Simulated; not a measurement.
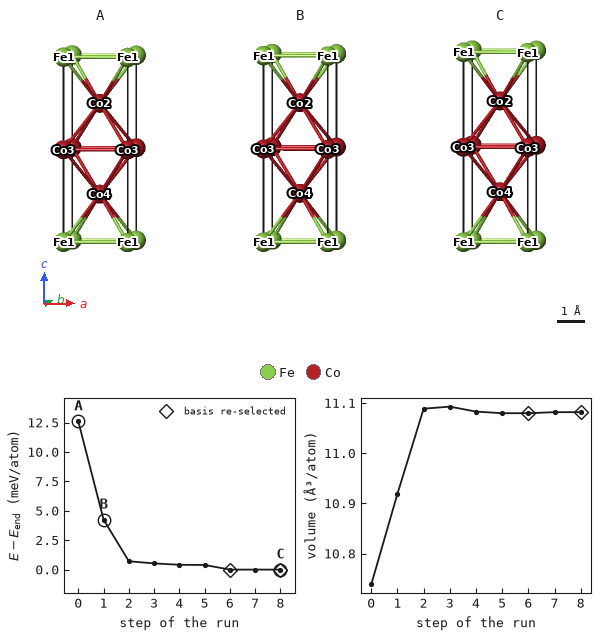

Frames of a relaxation of solid FeCo₃ (set up in P4/mmm), marked on the history of the run. Style: ball-and-stick. Shown: the cell of the calculation, from a free direction.

These are results of DFT r2SCAN, scalar-relativistic, plane waves, PAW, not measurements. Settings: plane-wave cutoff 500 eV; k-point mesh 16 × 16 × 6; occupations gaussian; smearing width 0.1 eV; collinear spin; cell and atoms relaxed; force threshold 0.005 eV/Å; at most 80 steps.

Question: Describe the path.

Answer: The largest moves relative to the cell, 0.046 Å, are those of Co2 and Co4. Co2 goes along −c. Fe stays in place. Cell: a = b 2.466 → 2.473 Å (+0.3 %), c 7.063 → 7.250 Å (+2.6 %). Volume +3.2 %. Near-neighbour distances that change, for instance: Fe1–Co2 2.505 → 2.576 Å, Fe1–Fe1 2.466 → 2.473 Å, Co2–Co2 2.466 → 2.473 Å. The space group stays P4/mmm (No. 123). After 6 accepted moves (8 points after the start) the energy has fallen by 12.6 meV per atom. The largest force component goes from 0.44 to under 0.0001 eV/Å. Pressure: 6.63 GPa at the start and 0.00 GPa at the end. At 2 points the geometry stayed and the basis and grid were re-selected for the new cell (energy shift of 0.4 meV per atom at most each time). Energy changes below include the shifts from bases selected anew. From step 0 to 1: Co atoms move most (0.02 Å), volume +1.7 %, energy −8.3 meV per atom. From step 1 to 8: Co atoms move most (0.03 Å), volume +1.5 %, energy −4.3 meV per atom.
